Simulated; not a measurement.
# Two runs on TiAl

System: TiAl (P4/mmm, 2 atoms in the cell).
Method of run A: Kohn-Sham DFT of a periodic cell, RPBE with D4, built-in PAW, no spin polarisation.

The structure derives from an entry of the Crystallography Open Database. Text and figures count atoms from 1; the logs count them from 0 in places.

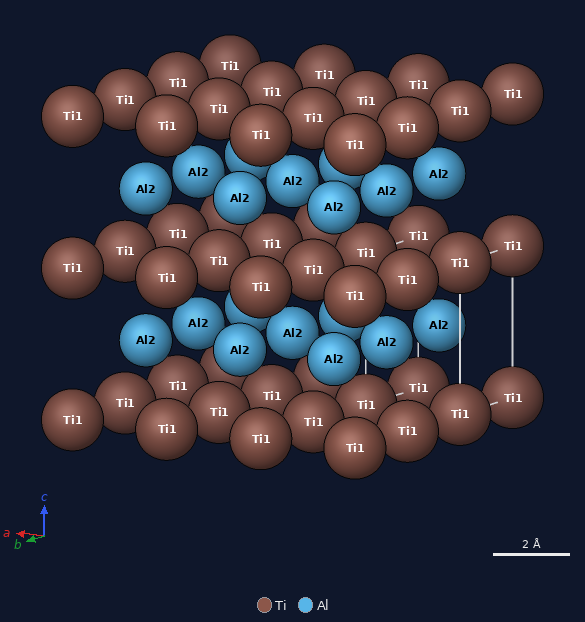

Fig. 1: The input geometry (spheres-only view of the cell of the calculation, repeated 3 × 3 × 2, seen at an oblique angle; atoms are numbered from 1 in the order of the input). An atom can appear more than once, as a periodic image.

### Input file, run A
```yaml
crystal:
  lattice:
    - [2.8373, 0.0, 0.0]
    - [0.0, 2.8373, 0.0]
    - [0.0, 0.0, 4.0591]
  atoms:
    - { symbol: Ti, position: [0.0, 0.0, 0.0] }
    - { symbol: Al, position: [0.5, 0.5, 0.5] }
hamiltonian:
  xc: rpbe
  pseudopotentials: { kind: paw }
  dispersion: d4
kpoints:
  mp_grid: { grid: [9, 9, 7] }
scf:
  occupations: { method: fermi_dirac, width: 0.05 }
output:
  forces: true
  stress: true
  eigenvalues: true
  write_density: true
  write_potential: true
  elf: true
  volumetric_format: npy
relax:
  f_tol: 0.01
  max_steps: 40
  cell: { stress_tol: 0.05 }
```

Launched with:
```bash
dft run input.yaml --threads 2 --pin off --max-ram 5632MiB --backend cpu --events-out ev --progress --plain --runs-dir out
```

Hardware: 2 threads of Arm Neoverse V2, 24 GiB of memory available, shared host.

### Output, shortened to warnings, some set-up lines, iterations and results (run A)
```
Basis set: ecut = 420 eV, 657 PW (Γ), exchange–correlation on 40×40×60 points (8 copies of the dense FFT grid, shifted against one another)
Symmetry: 16 space group operations
k-points: 60 of 567
Initial density: superposition of atomic densities (neutral atoms: chi_scale 0, normalization atom), corrected by the library's trained network
[...]
SCF iter   1: F=—  HF=-3046.324335 eV  |F-HF|=—  |Δ(HF+E_count)|=         —  Δρ=4.41e-3  dr2=5.47e-3  ethr=1.77e-3  ⟨swp⟩=4.9  Hψ=3644  notcnv=0
SCF iter   2: F=—  HF=-3046.324063 eV  |F-HF|=—  |Δ(HF+E_count)|=   2.71e-4  Δρ=2.63e-3  dr2=2.42e-3  ethr=3.65e-5  ⟨swp⟩=1.0  Hψ=1200  notcnv=0
SCF iter   3: F=—  HF=-3046.323899 eV  |F-HF|=—  |Δ(HF+E_count)|=   1.64e-4  Δρ=1.57e-4  dr2=2.89e-6  ethr=1.62e-5  ⟨swp⟩=2.0  Hψ=872  notcnv=0
SCF iter   4: F=—  HF=-3046.323943 eV  |F-HF|=—  |Δ(HF+E_count)|=   4.39e-5  Δρ=3.84e-5  dr2=2.56e-7  ethr=1.93e-8  ⟨swp⟩=2.4  Hψ=1093  notcnv=0
SCF iter   5: F=-3046.323943 eV  HF=-3046.323943 eV  |F-HF|=2.89e-8  |Δ(HF+E_count)|=   8.16e-8  Δρ=1.07e-5  dr2=4.50e-8  ethr=1.71e-9  ⟨swp⟩=2.5  Hψ=1081  notcnv=0
[... 30 lines ...]
SCF iter   4: F=—  HF=-3046.332686 eV  |F-HF|=—  |Δ(HF+E_count)|=  8.11e-10  Δρ=7.30e-7  dr2=1.20e-10  ethr=5.99e-12  ⟨swp⟩=2.1  Hψ=1084  notcnv=0
SCF iter   5: F=-3046.332686 eV  HF=-3046.332686 eV  |F-HF|=8.64e-12  |Δ(HF+E_count)|=  5.64e-11  Δρ=3.11e-7  dr2=1.64e-11  ethr=1.00e-12  ⟨swp⟩=1.4  Hψ=778  notcnv=0
SCF iter   6: F=-3046.332686 eV  HF=-3046.332686 eV  |F-HF|=9.09e-13  |Δ(HF+E_count)|=  1.27e-11  Δρ=1.19e-8  dr2=2.16e-14  ethr=1.00e-12  ⟨swp⟩=3.5  Hψ=2641  notcnv=0
SCF 5 converged in 6 iterations: F = -3046.332686 eV  dr2 = 2.16e-14
relax step   5: F+E_penalty+E_count = -3046.33268580 eV  Δ(F+E_penalty+E_count) = +2.593e-4 eV  max|allowed force component| = 3.698e-32 eV/Å  Δτ_max = 0.0000 Å  P = -0.007 …
basis re-selected at this cell: Δ(F+E_penalty+E_count) = +2.593e-4 eV, ΔP = -0.006 GPa vs the last step (what re-selecting the basis moved, of the pressure what is left beyond the Pulay correction that the steps carried, after the strain that the cell walked since its last selection, with what the …
SCF converged after 6 iterations
Free energy (F): -3046.332686 eV
Harris-Foulkes:  -3046.332686 eV  (|F-HF|=9.09e-13)
Internal energy: -3046.316206 eV  (E = F + TS)
E sigma→0 (E₀):  -3046.324446 eV
Entropy (-TS):   -0.016480 eV (-8.240 meV/atom)
Fermi energy:    11.352089 eV
--- Per-component energies (eV) ---
  E_band       = -159.716296
  E_kinetic    = 297.422010
  E_local      = -1065.443923  (includes V_loc(G=0)·N_el)
  E_nonlocal   = 17.820179
  E_hartree    = 458.597763
  E_xc         = -138.405704
  E_vxc        = -151.977836  (∫ρ·V_xc dr)
  E_paw        = -1522.617147  (= ΣΔE_a)
  E_vpaw       = -174.732388  (= ΣTr[D̂ρ^β])
  E_aug_tail   = 0.000134  (compensation charges beyond the density's cutoff)
  E_ewald      = -1092.545986
  E_disp       = -1.074000  (pairwise vdW)
  E_core_change = -0.069531  (= ΣΔE_core)
  E_smearing   = -0.016480  (= −TS)
  E_closure    = 0.000000  (closes the sum)
  Σ components = -3046.332686   (vs F -3046.332686, Δ=0.00e0)
--- Forces (eV/Å), atoms counted from 1 ---
  atom   1  Ti     0.00000000     0.00000000     0.00000000
  atom   2  Al    -0.00000000     0.00000000     0.00000000
  max |Σ_I F_I| component: 1.23e-31 eV/Å
--- Stress (GPa, compression-positive) ---
       -0.020282       0.000000       0.000000
        0.000000      -0.020282       0.000000
        0.000000       0.000000       0.019546
  P = ⅓ Tr σ = -0.0070 GPa (-0.070 kbar)
--- Relaxed structure (4 steps of the walk, 4 accepted, 1 SCFs on fresh bases) ---
  F+E_penalty+E_count = -3046.33268580 eV   max|allowed force component| = 3.698e-32 eV/Å   (the final SCF, on the basis selected at the relaxed cell)
  cell:  # Å, volume = 31.8039 Å³
    - [2.80624344687938, -1.0682650141692611e-35, 0.0]
    - [-1.0682650141692611e-35, 2.80624344687938, 0.0]
    - [0.0, 0.0, 4.0385936260200035]
  atoms:
[...]
```

For run B the input was changed thus:
```diff
-  dispersion: d4
```

What does this change do to the results?

The total energies belong to different models, so their difference says nothing on which is more stable or more accurate. The volume per atom goes from 15.90 to 16.64 Å³. The number of SCF iterations is the same.

### Output, shortened to warnings, some set-up lines, iterations and results (run B)
```
Basis set: ecut = 420 eV, 657 PW (Γ), exchange–correlation on 40×40×60 points (8 copies of the dense FFT grid, shifted against one another)
Symmetry: 16 space group operations
k-points: 60 of 567
Initial density: superposition of atomic densities (neutral atoms: chi_scale 0, normalization atom), corrected by the library's trained network
[...]
SCF iter   1: F=—  HF=-3045.278458 eV  |F-HF|=—  |Δ(HF+E_count)|=         —  Δρ=4.41e-3  dr2=5.47e-3  ethr=1.77e-3  ⟨swp⟩=4.9  Hψ=3644  notcnv=0
SCF iter   2: F=—  HF=-3045.278187 eV  |F-HF|=—  |Δ(HF+E_count)|=   2.71e-4  Δρ=2.63e-3  dr2=2.42e-3  ethr=3.65e-5  ⟨swp⟩=1.0  Hψ=1200  notcnv=0
SCF iter   3: F=—  HF=-3045.278022 eV  |F-HF|=—  |Δ(HF+E_count)|=   1.64e-4  Δρ=1.57e-4  dr2=2.89e-6  ethr=1.62e-5  ⟨swp⟩=2.0  Hψ=872  notcnv=0
SCF iter   4: F=—  HF=-3045.278066 eV  |F-HF|=—  |Δ(HF+E_count)|=   4.39e-5  Δρ=3.84e-5  dr2=2.56e-7  ethr=1.93e-8  ⟨swp⟩=2.4  Hψ=1093  notcnv=0
SCF iter   5: F=-3045.278066 eV  HF=-3045.278066 eV  |F-HF|=2.89e-8  |Δ(HF+E_count)|=   8.16e-8  Δρ=1.07e-5  dr2=4.50e-8  ethr=1.71e-9  ⟨swp⟩=2.5  Hψ=1081  notcnv=0
[... 30 lines ...]
SCF iter   4: F=—  HF=-3045.282483 eV  |F-HF|=—  |Δ(HF+E_count)|=   2.09e-8  Δρ=1.01e-6  dr2=1.13e-10  ethr=2.61e-11  ⟨swp⟩=2.2  Hψ=890  notcnv=0
SCF iter   5: F=-3045.282483 eV  HF=-3045.282483 eV  |F-HF|=3.64e-12  |Δ(HF+E_count)|=  5.66e-10  Δρ=1.93e-7  dr2=9.21e-12  ethr=1.00e-12  ⟨swp⟩=1.9  Hψ=970  notcnv=0
SCF iter   6: F=-3045.282483 eV  HF=-3045.282483 eV  |F-HF|=1.82e-12  |Δ(HF+E_count)|=  6.37e-12  Δρ=2.54e-8  dr2=7.89e-14  ethr=1.00e-12  ⟨swp⟩=3.3  Hψ=2622  notcnv=0
SCF 5 converged in 6 iterations: F = -3045.282483 eV  dr2 = 7.89e-14
relax step   5: F+E_penalty+E_count = -3045.28248257 eV  Δ(F+E_penalty+E_count) = -2.035e-4 eV  max|allowed force component| = 6.163e-32 eV/Å  Δτ_max = 0.0000 Å  P = +0.007 …
basis re-selected at this cell: Δ(F+E_penalty+E_count) = -2.035e-4 eV, ΔP = +0.006 GPa vs the last step (what re-selecting the basis moved, of the pressure what is left beyond the Pulay correction that the steps carried, after the strain that the cell walked since its last selection, with what the …
SCF converged after 6 iterations
Free energy (F): -3045.282483 eV
Harris-Foulkes:  -3045.282483 eV  (|F-HF|=1.82e-12)
Internal energy: -3045.266091 eV  (E = F + TS)
E sigma→0 (E₀):  -3045.274287 eV
Entropy (-TS):   -0.016392 eV (-8.196 meV/atom)
Fermi energy:    10.765775 eV
--- Per-component energies (eV) ---
  E_band       = -168.885668
  E_kinetic    = 295.553205
  E_local      = -1088.851097  (includes V_loc(G=0)·N_el)
  E_nonlocal   = 17.610580
  E_hartree    = 466.121828
  E_xc         = -137.715452
  E_vxc        = -151.041487  (∫ρ·V_xc dr)
  E_paw        = -1522.368467  (= ΣΔE_a)
  E_vpaw       = -174.400658  (= ΣTr[D̂ρ^β])
  E_aug_tail   = 0.000129  (compensation charges beyond the density's cutoff)
  E_ewald      = -1075.547286
  E_core_change = -0.069531  (= ΣΔE_core)
  E_smearing   = -0.016392  (= −TS)
  E_closure    = 0.000000  (closes the sum)
  Σ components = -3045.282483   (vs F -3045.282483, Δ=0.00e0)
--- Forces (eV/Å), atoms counted from 1 ---
  atom   1  Ti    -0.00000000    -0.00000000     0.00000000
  atom   2  Al     0.00000000     0.00000000     0.00000000
  max |Σ_I F_I| component: 7.40e-32 eV/Å
--- Stress (GPa, compression-positive) ---
       -0.004613       0.000000       0.000000
        0.000000      -0.004613       0.000000
        0.000000       0.000000       0.030007
  P = ⅓ Tr σ = 0.0069 GPa (0.069 kbar)
--- Relaxed structure (4 steps of the walk, 4 accepted, 1 SCFs on fresh bases) ---
  F+E_penalty+E_count = -3045.28248257 eV   max|allowed force component| = 6.163e-32 eV/Å   (the final SCF, on the basis selected at the relaxed cell)
  cell:  # Å, volume = 33.2783 Å³
    - [2.8448994994985144, -7.477855099184829e-35, 0.0]
    - [-7.477855099184829e-35, 2.8448994994985144, 0.0]
    - [0.0, 0.0, 4.111759456651744]
  atoms:
    - { symbol: Ti, position: [-2.121217733835024e-36, -4.640163792764115e-36, 0.0] }
    - { symbol: Al, position: [0.5, 0.5, 0.5] }
```

### The two runs side by side

```csv
quantity,run A,run B
outcome,converged,converged
free energy per atom (eV),−1523.1663,−1522.6412
"energy per atom, smearing taken to zero (eV)",−1523.1622,−1522.6371
gap on the mesh (eV),0.00,0.00
pressure (GPa),−0.01,0.01
volume per atom (Å³),15.90,16.64
largest force (eV/Å),0.000,0.000
SCF iterations,30,30
irreducible k-points,60,60
wall time (shared host),4.3 s,3.9 s
```

For both runs: Points of doubt noted for this run: forces on files of another functional.
